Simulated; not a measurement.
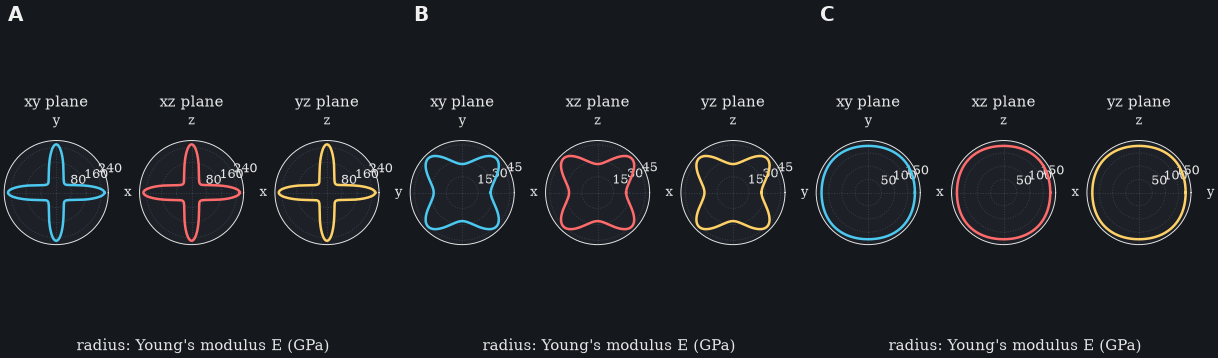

Each panel shows the Young's modulus as a function of direction in the xy, xz and yz planes for one of these solids: CaO, Fm-3m (No. 225), 13.9 Å³/atom; CdSe, F-43m (No. 216), 28.9 Å³/atom; ScF₃, Pm-3m (No. 221), 16.1 Å³/atom.

Computed with an electronic-structure code: plane-wave DFT, no spin polarisation; elastic constants in Voigt order on the axes of the given cell. Level: PBEsol.

**Which panel belongs to which solid?**

A is ScF₃ (E along x, y, z: 256, 256, 256 GPa); B is CdSe (E along x, y, z: 26.9, 26.9, 26.9 GPa); C is CaO (E along x, y, z: 177, 177, 177 GPa).

Time and hardware: 3 timed runs behind this (PBEsol elastic-constant; inputs of 2 to 4 atoms) took 3.7 to 20 s of wall time each, on 2 threads of Arm Neoverse V1. The hosts were shared, and the program was a development build.
